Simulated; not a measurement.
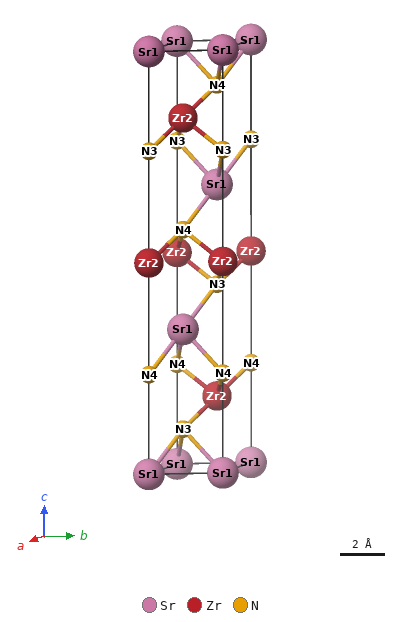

**Figure 1.** The structure (ball-and-stick view of the cell 3 times as large as that of the calculation, set on its symmetry axes, seen slightly off an axis; atoms are numbered from 1 in the order of the input). Near neighbours in the crystal (not all of them lie inside the picture): Sr has 6 N at 2.75 Å; Zr has 6 N at 2.40 Å; N has 3 Sr at 2.75 Å and 3 Zr at 2.40 Å.

## What a change does: single-point calculation on SrZrN2

System: SrZrN2 (R-3m, 4 atoms in the cell).
Method of run 1: DFT PBE, scalar-relativistic, plane waves, PAW, no spin polarisation.

The structure derives from a Materials Project entry. Text and figures count atoms from 1; the logs count them from 0 in places.

## Input, run 1
```yaml
crystal:
  lattice:
    - [1.7115454403, 0.9881612207, 6.5364117756]
    - [-1.7115454403, 0.9881612207, 6.5364117756]
    - [0.0, -1.9763224413, 6.5364117756]
  atoms:
    - { symbol: Sr, position: [0.0, 0.0, 0.0] }
    - { symbol: Zr, position: [0.5, 0.5, 0.5] }
    - { symbol: "N", position: [0.7642022724, 0.7642022724, 0.7642022724] }
    - { symbol: "N", position: [0.2357977276, 0.2357977276, 0.2357977276] }
basis:
  ecutwfc: 420
kpoints:
  mp_grid: { grid: [12, 12, 12] }
hamiltonian:
  xc: pbe
scf:
  occupations: { method: gaussian, width: 0.05 }
output:
  forces: true
  stress: true
  eigenvalues: true
  populations: true
```

Launched with:
```bash
dft run input.yaml --threads 1 --pin off --max-ram 1331MiB --backend cpu --events-out ev --progress --plain --runs-dir out
```

Hardware: 1 thread of an x86-64 CPU, shared host.

## Output, shortened to warnings, some set-up lines, iterations and results (run 1)
```
Basis set: ecut = 420 eV, 1293 PW (Γ), FFT grids on a1−a3, a2−a3, a3, exchange–correlation on 48×48×96 points (8 copies of the dense FFT grid, shifted against one another)
Symmetry: 12 space group operations
k-points: 189 of 1728
Initial density: superposition of atomic densities (neutral atoms: chi_scale 0, normalization atom), corrected by the library's trained network
[...]
SCF iter   1: F=—  HF=-8500.592164 eV  |F-HF|=—  |Δ(HF+E_count)|=         —  Δρ=2.21e-3  dr2=1.01e-2  ethr=1.77e-3  ⟨swp⟩=7.7  Hψ=22518  notcnv=0
SCF iter   2: F=—  HF=-8500.589359 eV  |F-HF|=—  |Δ(HF+E_count)|=   2.81e-3  Δρ=8.77e-4  dr2=1.79e-3  ethr=3.17e-5  ⟨swp⟩=2.1  Hψ=7273  notcnv=0
SCF iter   3: F=—  HF=-8500.589035 eV  |F-HF|=—  |Δ(HF+E_count)|=   3.24e-4  Δρ=4.24e-4  dr2=1.97e-4  ethr=5.60e-6  ⟨swp⟩=2.0  Hψ=4927  notcnv=0
SCF iter   4: F=—  HF=-8500.589002 eV  |F-HF|=—  |Δ(HF+E_count)|=   3.27e-5  Δρ=1.89e-4  dr2=9.88e-6  ethr=6.14e-7  ⟨swp⟩=2.0  Hψ=5198  notcnv=0
SCF iter   5: F=—  HF=-8500.589033 eV  |F-HF|=—  |Δ(HF+E_count)|=   3.07e-5  Δρ=4.37e-5  dr2=4.37e-7  ethr=3.09e-8  ⟨swp⟩=2.0  Hψ=6527  notcnv=0
SCF iter   6: F=-8500.589034 eV  HF=-8500.589034 eV  |F-HF|=5.79e-8  |Δ(HF+E_count)|=   1.42e-6  Δρ=8.83e-6  dr2=1.94e-8  ethr=3.13e-10  ⟨swp⟩=6.9  Hψ=19857  notcnv=0
SCF 1 converged in 6 iterations: F = -8500.589034 eV  dr2 = 1.94e-8
SCF converged after 6 iterations
Free energy (F): -8500.589034 eV
Harris-Foulkes:  -8500.589034 eV  (|F-HF|=5.79e-8)
Internal energy: -8500.589019 eV  (E = F + TS)
E sigma→0 (E₀):  -8500.589026 eV
Entropy (-TS):   -0.000016 eV (-0.004 meV/atom)
Fermi energy:    10.622842 eV
--- Per-component energies (eV) ---
  E_band       = -163.258191
  E_kinetic    = 827.948838
  E_local      = -1603.256148  (includes V_loc(G=0)·N_el)
  E_nonlocal   = 368.998171
  E_hartree    = 451.633158
  E_xc         = -454.489963
  E_vxc        = -504.725967  (∫ρ·V_xc dr)
  E_paw        = -5900.163686  (= ΣΔE_a)
  E_vpaw       = -155.489429  (= ΣTr[D̂ρ^β])
  E_aug_tail   = 0.000201  (compensation charges beyond the density's cutoff)
  E_ewald      = -2191.259590
  E_smearing   = -0.000016  (= −TS)
  E_closure    = 0.000000  (closes the sum)
  Σ components = -8500.589034   (vs F -8500.589034, Δ=0.00e0)
--- Forces (eV/Å), atoms counted from 1 ---
  atom   1  Sr     0.00000000    -0.00000000     0.00000000
  atom   2  Zr     0.00000000     0.00000000     0.00000000
  atom   3  N      0.00000000     0.00000000     1.20047697
  atom   4  N      0.00000000    -0.00000000    -1.20047697
  max |Σ_I F_I| component: 2.22e-16 eV/Å
--- Stress (GPa, compression-positive) ---
       -7.834024       0.000000       0.000000
        0.000000      -7.834024      -0.000000
        0.000000      -0.000000     -30.536099
  P = ⅓ Tr σ = -15.4014 GPa (-154.014 kbar)
--- Löwdin populations: 4 sites ---
  site symbol       q [e]
     0     Sr      8.3717
     1     Zr     10.9558
     2      N      6.1227
     3      N      6.1227
  spilling = 0.013345 (of n_electrons = 32.000000)
```

For run 2 the input was changed thus:
```diff
-basis:
-  ecutwfc: 420
+  dispersion: d3bjatm
+  mixing: { algorithm: broyden, beta: 0.05, ndim: 4 }
-  populations: true
+accuracy: high
```

What does this change do to the results?

The total energies belong to different models, so their difference says nothing on which is more stable or more accurate. The pressure goes from −15.40 to −17.92 GPa. The SCF takes 23 iterations against 6.

## Output, shortened to warnings, some set-up lines, iterations and results (run 2)
```
Basis set: ecut = 420 eV, 1293 PW (Γ), FFT grids on a1−a3, a2−a3, a3, exchange–correlation on 54×54×108 points (8 copies of the dense FFT grid, shifted against one another)
Symmetry: 12 space group operations
k-points: 189 of 1728
Initial density: superposition of atomic densities (neutral atoms: chi_scale 0, normalization atom), corrected by the library's trained network
[...]
SCF iter   1: F=—  HF=-8501.688855 eV  |F-HF|=—  |Δ(HF+E_count)|=         —  Δρ=2.21e-3  dr2=1.01e-2  ethr=1.77e-3  ⟨swp⟩=7.7  Hψ=22531  notcnv=0
SCF iter   2: F=—  HF=-8501.687794 eV  |F-HF|=—  |Δ(HF+E_count)|=   1.06e-3  Δρ=2.02e-3  dr2=1.06e-2  ethr=3.17e-5  ⟨swp⟩=2.0  Hψ=6436  notcnv=0  κ⁻¹=1.0e0(r=1)
SCF iter   3: F=—  HF=-8501.687941 eV  |F-HF|=—  |Δ(HF+E_count)|=   1.47e-4  Δρ=2.10e-3  dr2=1.13e-2  ethr=3.17e-5  ⟨swp⟩=1.0  Hψ=3780  notcnv=0  κ⁻¹=4.4e-2(r=2)
SCF iter   4: F=—  HF=-8501.685890 eV  |F-HF|=—  |Δ(HF+E_count)|=   2.05e-3  Δρ=8.86e-4  dr2=1.06e-3  ethr=3.17e-5  ⟨swp⟩=2.0  Hψ=4540  notcnv=0  κ⁻¹=2.8e-5(r=3)
SCF iter   5: F=—  HF=-8501.685836 eV  |F-HF|=—  |Δ(HF+E_count)|=   5.49e-5  Δρ=8.17e-4  dr2=8.82e-4  ethr=3.32e-6  ⟨swp⟩=1.0  Hψ=3781  notcnv=0  κ⁻¹=2.7e-5(r=4)
[... 14 lines ...]
SCF iter  20: F=—  HF=-8501.685699 eV  |F-HF|=—  |Δ(HF+E_count)|=  3.75e-10  Δρ=1.96e-6  dr2=1.27e-9  ethr=5.17e-12  ⟨swp⟩=1.0  Hψ=3781  notcnv=0  κ⁻¹=1.1e-2(r=4)
SCF iter  21: F=—  HF=-8501.685699 eV  |F-HF|=—  |Δ(HF+E_count)|=  5.64e-11  Δρ=1.79e-6  dr2=1.05e-9  ethr=3.97e-12  ⟨swp⟩=1.0  Hψ=3780  notcnv=0  κ⁻¹=5.9e-2(r=4)
SCF iter  22: F=—  HF=-8501.685699 eV  |F-HF|=—  |Δ(HF+E_count)|=  1.44e-10  Δρ=1.48e-6  dr2=7.80e-10  ethr=3.29e-12  ⟨swp⟩=1.0  Hψ=3780  notcnv=0  κ⁻¹=4.1e-3(r=4)
SCF iter  23: F=-8501.685699 eV  HF=-8501.685699 eV  |F-HF|=5.46e-12  |Δ(HF+E_count)|=  4.53e-10  Δρ=1.97e-7  dr2=1.93e-11  ethr=1.00e-12  ⟨swp⟩=3.4  Hψ=17482  notcnv=0
SCF 1 converged in 23 iterations: F = -8501.685699 eV  dr2 = 1.93e-11
SCF converged after 23 iterations
Stability not checked: this state was not tested for a lower state beside it, because the mixer in use, unlike msr1, does not test its closes by its own steps (another_mixer; see scf.mixing.algorithm and scf.lower_state_search)
Free energy (F): -8501.685699 eV
Harris-Foulkes:  -8501.685699 eV  (|F-HF|=5.46e-12)
Internal energy: -8501.685683 eV  (E = F + TS)
E sigma→0 (E₀):  -8501.685691 eV
Entropy (-TS):   -0.000016 eV (-0.004 meV/atom)
Fermi energy:    10.622876 eV
--- Per-component energies (eV) ---
  E_band       = -163.257898
  E_kinetic    = 827.948638
  E_local      = -1603.256129  (includes V_loc(G=0)·N_el)
  E_nonlocal   = 368.998360
  E_hartree    = 451.633106
  E_xc         = -454.489944
  E_vxc        = -504.725934  (∫ρ·V_xc dr)
  E_paw        = -5900.163660  (= ΣΔE_a)
  E_vpaw       = -155.489282  (= ΣTr[D̂ρ^β])
  E_aug_tail   = 0.000201  (compensation charges beyond the density's cutoff)
  E_ewald      = -2191.259590
  E_disp       = -1.096665  (pairwise vdW)
  E_smearing   = -0.000016  (= −TS)
  E_closure    = -0.000000  (closes the sum)
  Σ components = -8501.685699   (vs F -8501.685699, Δ=0.00e0)
--- Forces (eV/Å), atoms counted from 1 ---
  atom   1  Sr     0.00000000     0.00000000     0.00000000
  atom   2  Zr    -0.00000000     0.00000000     0.00000000
  atom   3  N      0.00000000     0.00000000     1.21034083
  atom   4  N      0.00000000    -0.00000000    -1.21034083
  max |Σ_I F_I| component: 4.93e-32 eV/Å
--- Stress (GPa, compression-positive) ---
      -10.414599       0.000000       0.000000
        0.000000     -10.414599      -0.000000
        0.000000      -0.000000     -32.922479
  P = ⅓ Tr σ = -17.9172 GPa (-179.172 kbar)
```

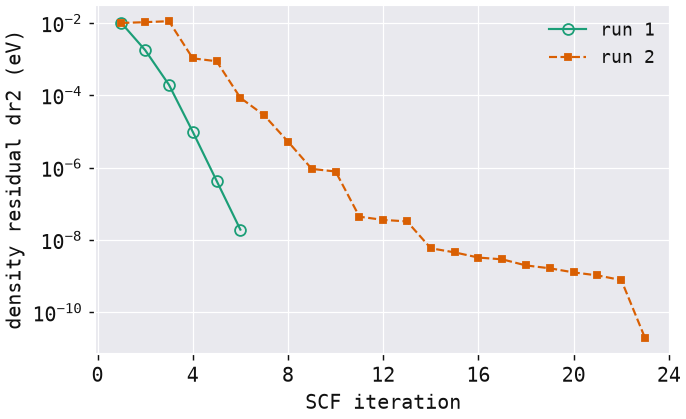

**Figure 2.** Convergence of the two runs: density residual dr2 against the SCF iteration. Run 1 takes 6 iterations in all, and run 2 takes 23.

## The two runs side by side

| quantity | run 1 | run 2 |
| --- | --- | --- |
| outcome | converged | converged |
| free energy per atom (eV) | −2125.1473 | −2125.4214 |
| gap on the mesh (eV) | 0.14 | 0.14 |
| pressure (GPa) | −15.40 | −17.92 |
| largest force (eV/Å) | 1.200 | 1.210 |
| SCF iterations | 6 | 23 |
| irreducible k-points | 189 | 189 |
| plane waves at Γ | 1293 | 1293 |
| wall time (shared host) | 35 s | 62 s |
